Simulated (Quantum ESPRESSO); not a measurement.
WC: projected density-of-states run (part 3 of 3)

The same run, continued: WC (P-6m2, 2 atoms in the cell); Kohn-Sham DFT of a periodic cell, PBEsol, DFT+U, SSSP 1.3 efficiency PBE, no spin polarisation (Quantum ESPRESSO 7.5); cutoff 748.31 eV, 10×10×9 k-mesh, fermi-dirac of 0.05 eV. The structure derives from an entry of the Crystallography Open Database.

Geometry of the input (Å; fractional positions):
```
2.9065  0.0000  0.0000
-1.4532  2.5171  0.0000
0.0000  0.0000  2.8366
W  0.0000  0.0000  0.0000
C  0.6667  0.3333  0.5000
```

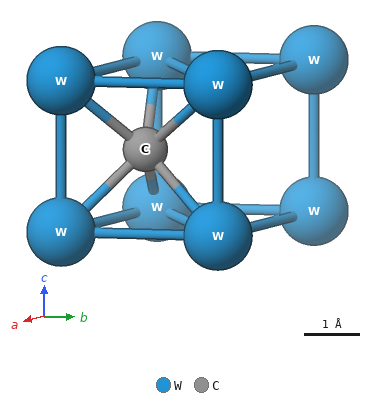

*The input geometry (ball-and-stick view of the cell of the calculation, seen at an oblique angle). An atom can appear more than once, as a periodic image.*

Key numbers

- outcome: converged
- space group (tolerance 0.01 Å): P-6m2 (187)
- electrons treated: 18
- free energy: −2407.0727 eV
- Fermi energy: 20.538 eV
- gap on the k-point mesh: none (metallic)
- pressure: −1.95 GPa
- largest force (length of the vector): under 0.001 eV/Å
- hardware: 1 thread of Arm Neoverse V1, 24 GiB of memory available, shared host
- wall time: 65 s
- peak memory: 0.21 GiB

Remarks

Further notes kept with the run: potentials made for another functional. Notes on the run: negative rho. Points of doubt noted for this run: potentials made for another functional. Spin–orbit coupling is left out, which matters for W.
